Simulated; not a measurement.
Start from this file.

```yaml
crystal:
  lattice:
    - [5.41750, 0.00000, 0.00000]
    - [-2.70875, 4.69169, 0.00000]
    - [0.00000, 0.00000, 4.18132]
  atoms:
    - { symbol: Sm, position: [0.00000, 0.00000, 0.00000] }
    - { symbol: Al, position: [0.50000, 0.00000, 0.50000] }
    - { symbol: Al, position: [0.50000, 0.50000, 0.50000] }
    - { symbol: Al, position: [0.00000, 0.50000, 0.50000] }
    - { symbol: Pd, position: [0.33333, 0.66667, 0.00000] }
    - { symbol: Pd, position: [0.66667, 0.33333, 0.00000] }
```

Question: Before looking at a picture, describe the arrangement of atoms.

Answer: Formula: SmAl3Pd2. Space group P6/mmm (No. 191), lattice primitive hexagonal. The prototype is CeCo₃B₂ type. Content of the cell: 1 Sm, 3 Al, 2 Pd (Z = 1). Each Sm has twelve Al and six Pd (3.42 Å to Al, 3.13 Å to Pd). The coordination shell of Al holds four Sm, four Al and four Pd (3.42 Å to Sm, 2.71 Å to Al, 2.61 Å to Pd). The bonds build a three-dimensional framework.

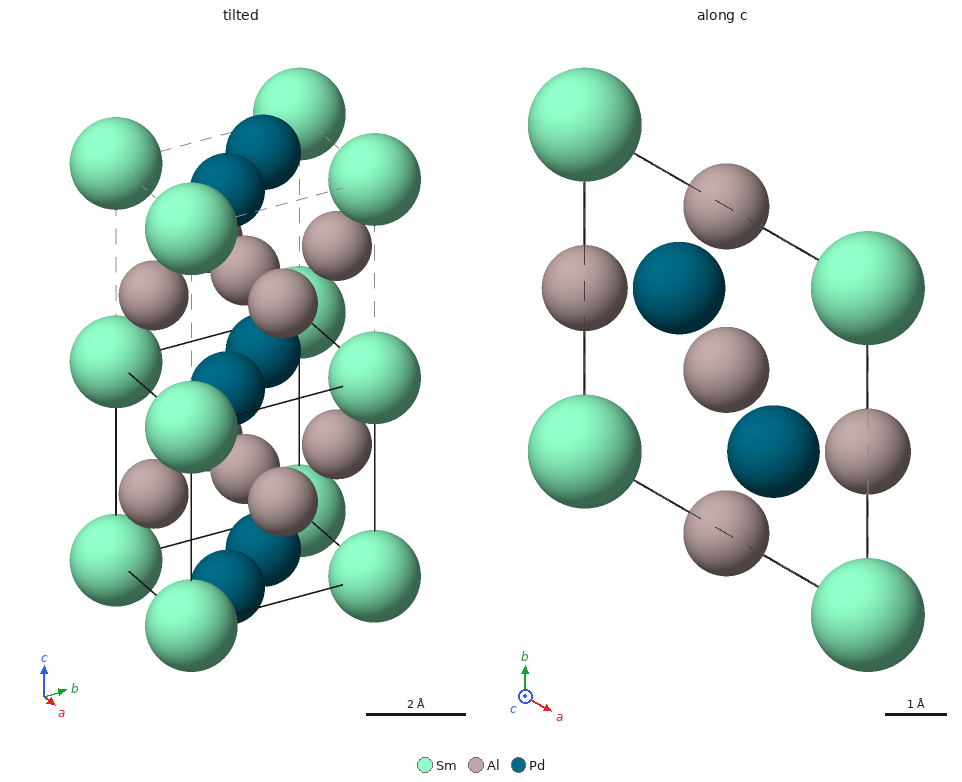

Spheres-only drawing of the structure, looking slightly off an axis and along the c axis. A block of 1×1×2 cells is shown, with one conventional unit cell in solid outline. Colours: samarium green, aluminium light grey, palladium blue.

Origin of the cell: a structure as deposited in the Crystallography Open Database. It was relaxed at fixed volume with DFT PBE, scalar-relativistic, plane waves, PAW.

At this level of theory the run's own cell isn't at rest (compressed, at 4 GPa), so its distances can differ from those at equilibrium, the more so the softer the solid.

Run time: a run of the PBE fixed-volume relaxation behind this (6 atoms in its input) needed 21 s of wall time on 4 threads of Intel Xeon Platinum 8488C (Sapphire Rapids), with a peak memory of 0.77 GiB. The command was `dft run input.yaml --threads 4 --pin off --max-ram 7168MiB --backend cpu --events-out ev --progress --plain --runs-dir out`. The host was shared, so the time is rough. The program was a development build.
